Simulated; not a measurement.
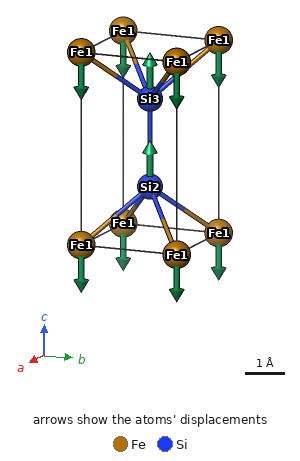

One vibrational mode of a crystal of FeSi₂ at the zone centre. Displacements are drawn as green arrows; their common scale and sign are arbitrary. Style: ball-and-stick. Shown: the cell of the calculation, slightly off an axis.

The calculation used an electronic-structure code, DFT PBE, scalar-relativistic, plane waves, PAW.

Input file:
```yaml
crystal:
  lattice:
    - [2.7068077653, 0.0, 0.0]
    - [0.0, 2.7068077653, 0.0]
    - [0.0, 0.0, 5.1365834869]
  atoms:
    - { symbol: Fe, position: [0.0, 0.0, 0.0] }
    - { symbol: Si, position: [0.5, 0.5, 0.2720394087] }
    - { symbol: Si, position: [0.5, 0.5, 0.7279605913] }
basis:
  ecutwfc: 420
kpoints:
  mp_grid: { grid: [18, 18, 10] }
hamiltonian:
  xc: pbe
scf:
  occupations: { method: fermi_dirac, width: 0.15 }
output:
  eigenvalues: true
phonons:
  method: dfpt
  eigenvectors: true
```

Command:
```bash
dft run input.yaml --threads 1 --pin off --max-ram 2560MiB --backend cpu --events-out ev --progress --plain --runs-dir out
```

The frequencies depend somewhat on the k-mesh and the smearing.

Q: Describe the mode and give its frequency.

A: This is the A₂u mode at 350 cm⁻¹, optical level 3 of 4, counted from below, infrared-active by symmetry. The Fe sublattice moves against the Si sublattice, along c; the kinetic energy is shared as Fe 50 %, Si 50 %. In this calculation the crystal has no gap, so free carriers would screen its infrared response.

The PBE phonon run behind this took 3.1 min of wall time on one thread of Intel Xeon Platinum 8259CL (Skylake/Cascade Lake), with a peak memory of 1.5 GiB. The host was shared, and the program was a development build.
